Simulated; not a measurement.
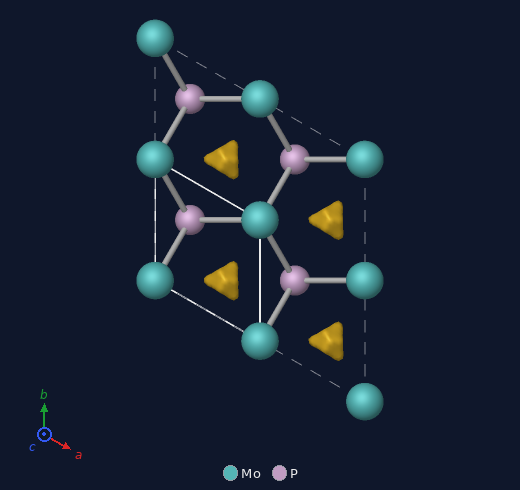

The yellow surface encloses the points that the centre of a probe sphere of radius 0.45 Å can occupy in MoP (P-6m2, No. 187), computed on a grid of about 0.13 Å (2×2×2 cells shown, view along the c axis; pale faces close the region where the box cuts it).

Atoms are hard spheres with covalent radii (Cordero): Mo 1.54 Å, P 1.07 Å.

Origin of the cell: the geometry relaxed with the program, DFT PBE+D3(BJ), scalar-relativistic, plane waves, PAW.

```yaml
crystal:
  lattice:
    - [3.19863, 0.00000, 0.00000]
    - [-1.59932, 2.77010, 0.00000]
    - [0.00000, 0.00000, 3.17528]
  atoms:
    - { symbol: Mo, position: [0.00000, 0.00000, 0.00000] }
    - { symbol: P, position: [0.33333, 0.66667, 0.50000] }
```

Do these regions connect?

Answer. They are isolated pockets that do not connect across cells.

What share of the cell can the probe's centre reach?

Answer. About 1.7 % of the volume (0.49 Å³ of 28.1 Å³).

Give the largest included and the largest free sphere.

Answer. The largest sphere that fits anywhere has a diameter of 1.57 Å; the largest that can travel through the crystal, about 0.6 Å.

How does the connectivity change as the probe shrinks?

Answer. Below a radius of about 0.31 Å the space forms one-dimensional channels along [001]. Below a radius of about 0.16 Å the space forms a three-dimensional network. These are grid estimates, good to about 0.05 Å.

The PBE+D3(BJ) cell relaxation behind this (2 atoms in its input) took 64 s of wall time on one thread of Arm Neoverse V1, with a peak memory of 0.44 GiB. The command was `dft run input.yaml --threads 1 --pin off --max-ram 2560MiB --backend cpu --events-out ev --progress --plain --runs-dir out`. The host was shared, so the time is rough. The program was a development build.
